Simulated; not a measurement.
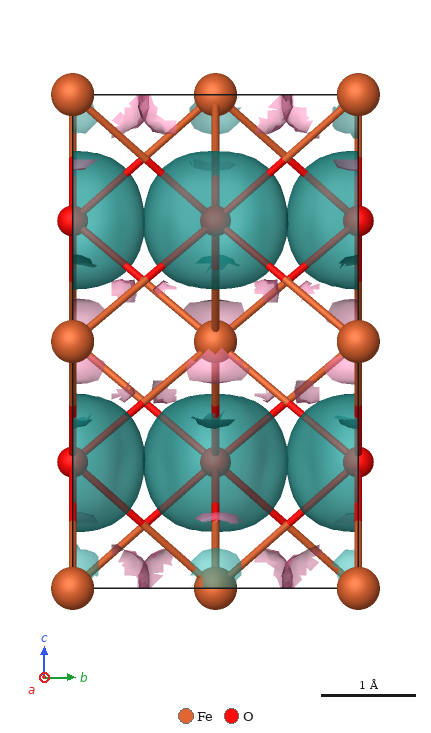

Figure. FeO. Density of the crystal less the sum of free-atom densities: teal surfaces at +0.1 and pink ones at −0.1 e/Å³, in the conventional cell seen along the a axis (the regions close to the nuclei are left out). Cores are masked to 0.9 Å (Fe) and 0.6 Å (O).

Space group C2/m; the calculation finds a residual pressure of about 3 GPa at this fixed cell; spin-polarised. Net moment 8.0 μB in the 4-atom cell of the calculation; not all magnetic orders were tried. Effective Hubbard U: 5.3 eV on Fe d. Another magnetic order may lie lower. The cell comes from a database of computed structures, not from a measurement.

Method: DFT PBE+U, scalar-relativistic, plane waves, PAW.

The plotted fields are those of the smooth pseudo-waves, so they aren't physical inside the PAW spheres.

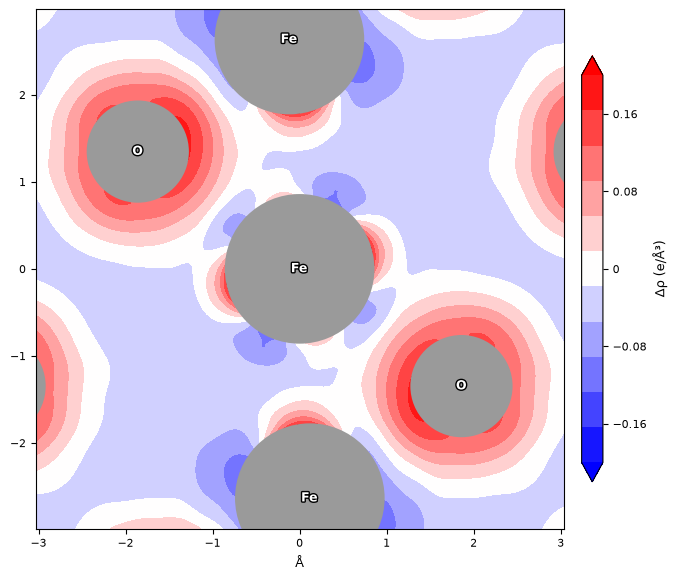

The same field as a map on the (010) plane of the conventional cell, with grey discs over the atomic cores.

Q: Describe the bonding charge.

A: Fe–O (2.17 Å): Δρ is +0.009 e/Å³ at the midpoint, so little or no bond charge builds up halfway.
- Fe–Fe (2.64 Å): Δρ is −0.02 e/Å³ at the midpoint.
- Over the whole cell, outside the masked cores, the largest gain lies at the edge of the masked core of O, and the largest loss lies at the edge of the masked core of Fe.
- In all about 0.31 e an atom is rearranged against the free atoms.
- Bader charges: Fe +1.37 and O −1.37 e.

Caution: this solution isn't shown to be the electronic ground state.

Run time: the run behind this (4 atoms in its input) took 3 min of wall time on 2 threads of Arm Neoverse V1, with a peak memory of 2.4 GiB. Command: `dft run input.yaml --threads 2 --pin off --max-ram 4096MiB --backend cpu --events-out ev --progress --plain --runs-dir out`. The host was shared with other jobs. The program was a development build.
